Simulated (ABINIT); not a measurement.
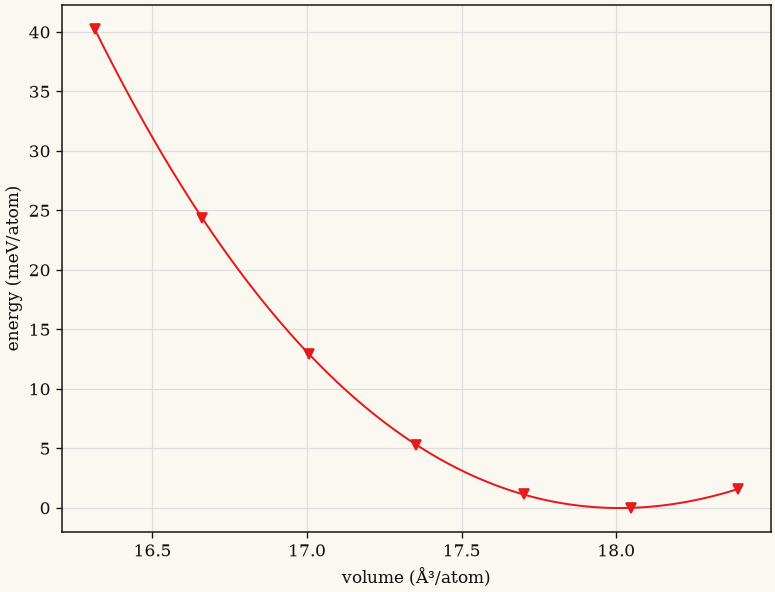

Plotted: energy against volume for PbF₂, space group Fm-3m (No. 225).

Cell as given: a = 4.191 Å, b = 4.191 Å, c = 4.191 Å, α = 60.00°, β = 60.00°, γ = 60.00°; 3 atoms.

Computed with ABINIT 10.8.3: plane-wave DFT, no spin polarisation; energies at scaled volumes of the given cell, shape and fractions fixed, counted from the fit's minimum, third-order Birch-Murnaghan fit. Level: PBE.

k mesh 8×8×8; occupations Fermi–Dirac; smearing width 0.05 eV; potentials JTH PAW PBE v2.0; wave cutoff 625.9 eV; program settings ecut fine grid 1224.51 eV.

Give the values behind the plot as a table.

```json
{"volume (Å³/atom)": "16.31", "energy (meV/atom)": "40.23"}
{"volume (Å³/atom)": "16.66", "energy (meV/atom)": "24.39"}
{"volume (Å³/atom)": "17.01", "energy (meV/atom)": "12.92"}
{"volume (Å³/atom)": "17.35", "energy (meV/atom)": "5.26"}
{"volume (Å³/atom)": "17.70", "energy (meV/atom)": "1.16"}
{"volume (Å³/atom)": "18.05", "energy (meV/atom)": "0.01"}
{"volume (Å³/atom)": "18.39", "energy (meV/atom)": "1.61"}
```

Limits of the calculation: pressures at fixed basis lie under the slope of the energies; spin-orbit coupling left out, heavy elements.

The PBE equation of state behind this (3 atoms in its input) needed 4.3 min of wall time on one thread of Arm Neoverse V1. Launch command: `abinit run.abi > log 2>&1`. The host was shared with other jobs, which can slow a run.
